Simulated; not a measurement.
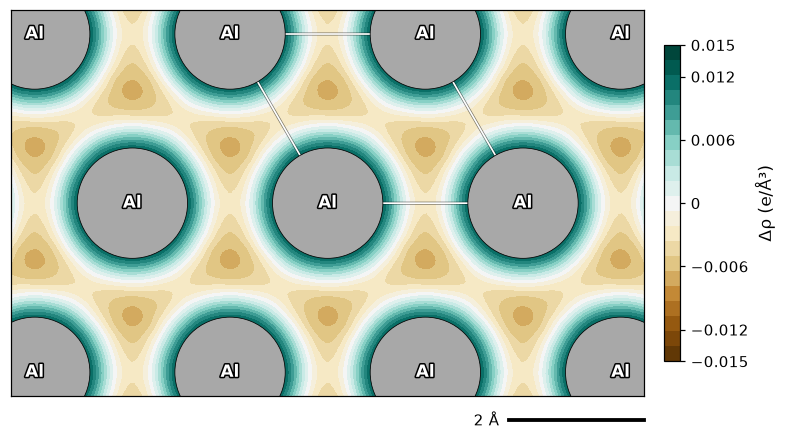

Al. Difference of the valence pseudo-densities of two functionals at the same geometry, on the (001) plane of the calculation cell: LDA less r2SCAN.

Space group P6₃/mmc; a cell that goes back to a database of computed crystals (as listed there, or changed since), not necessarily the ambient phase.

Both computed with an electronic-structure code (plane waves, PAW), on the same k-point mesh. Grey discs cover the atomic cores.

```
Al
1.0
     2.88252    0.00000    0.00000
    -1.44126    2.49634    0.00000
     0.00000    0.00000    9.36616
Al
4
Direct
  0.66667 0.33333 0.75000
  0.00000 0.00000 0.50000
  0.33333 0.66667 0.25000
  0.00000 0.00000 0.00000
```

Q: Where does the change of functional move the electrons?

A: Against r2SCAN, LDA gives more density around Al (+0.006 e/Å³ on average at 1.0 Å from the nucleus) and less density in the space between the atoms (−0.005 e/Å³ on average).

Wall times with 4 atoms in the input: LDA single point, 1.8 s; r2SCAN single point, 3.9 s. They ran on 2 threads of Arm Neoverse V1. The times give a sense of scale, and aren't a controlled comparison. The hosts were shared, so the times are rough. The program was a development build.
